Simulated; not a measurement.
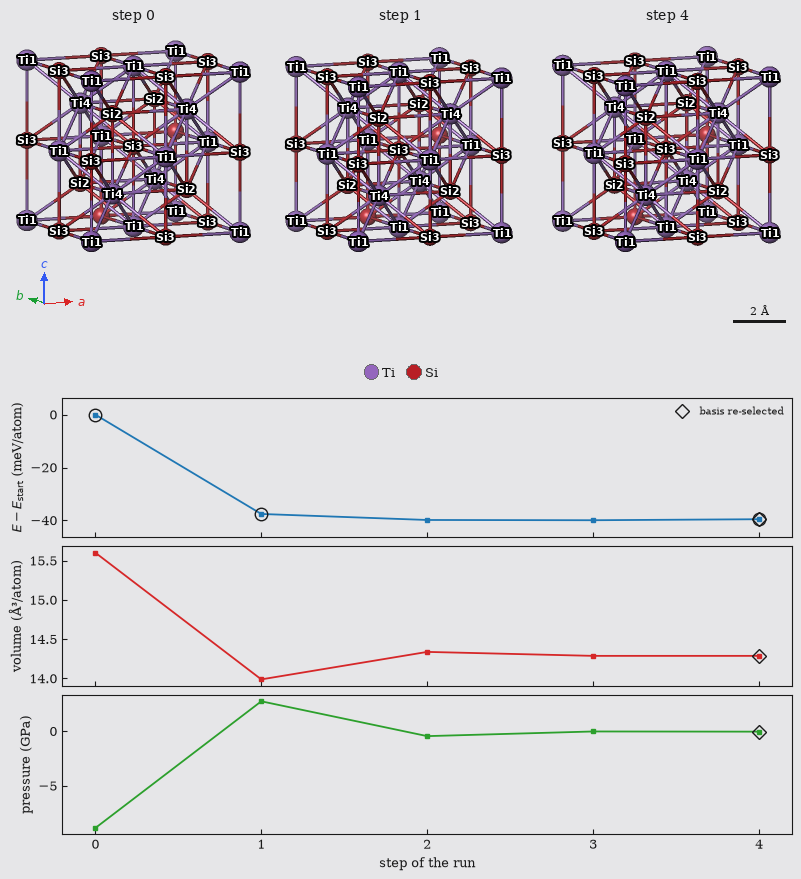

Frames of a relaxation of a crystal of TiSi (set up in Fd-3m), marked on the history of the run. A ball-and-stick model of the conventional cell (4 times the calculation's cell), seen slightly off an axis. Lengths and directions refer to the drawn axes.

Case: 2 of 4 Ti sites taken by Si, cell and atoms relaxed.

Computed with an electronic-structure code, DFT r2SCAN, scalar-relativistic, plane waves, PAW.

Input file:
```yaml
crystal:
  lattice:
    - [0.0, -3.1482442955, 3.1482442955]
    - [3.1482442955, -3.1482442955, 0.0]
    - [3.1482442955, 0.0, 3.1482442955]
  atoms:
    - { symbol: Ti, position: [0.0, 0.0, 0.0] }
    - { symbol: Si, position: [0.25, 0.25, 0.25] }
    - { symbol: Si, position: [0.5, 0.5, 0.5] }
    - { symbol: Ti, position: [0.75, 0.75, 0.75] }
basis:
  ecutwfc: 500
kpoints:
  mp_grid: { grid: [12, 12, 12] }
hamiltonian:
  xc: r2scan
scf:
  occupations: { method: gaussian, width: 0.1 }
output:
  forces: true
  stress: true
  eigenvalues: true
  write_density: true
  write_potential: true
  elf: true
  volumetric_format: npy
relax:
  adjacent_minimum: "off"
  f_tol: 0.015
  max_steps: 60
  cell: { stress_tol: 0.15 }
```

Run as
```bash
dft run input.yaml --threads 1 --pin off --max-ram 2560MiB --backend cpu --events-out ev --progress --plain --runs-dir out
```

**Describe the path.**

Over 3 accepted moves (4 points after the start) the energy falls by 39.6 meV per atom. All forces vanish by symmetry, so only the cell relaxes. Pressure: −8.86 GPa at the start and −0.04 GPa at the end. At 1 point the geometry stayed and the basis and grid were re-selected for the new cell (energy shift of 0.4 meV per atom at most each time). The atoms keep their places relative to the cell (all moves are under 0.005 Å). Cell: a = b = c 6.296 → 6.115 Å (−2.9 %). Volume −8.4 %. Some distances before and after: Si2–Ti4 3.148 → 3.057 Å, Si3–Ti4 2.726 → 2.648 Å, Ti1–Ti4 2.726 → 2.648 Å. The space group stays Fd-3m (No. 227). Energy changes below include the shifts from bases selected anew. From step 0 to 1: volume −10.3 %, energy −37.6 meV per atom. From step 1 to 4: volume +2.1 %, energy −2.0 meV per atom.

The r2SCAN cell relaxation behind this (4 atoms in its input) needed 2 min of wall time on one thread of Intel Xeon at 2.5 GHz (Skylake/Cascade Lake), with a peak memory of 0.65 GiB. The host was shared, and the program was a development build.
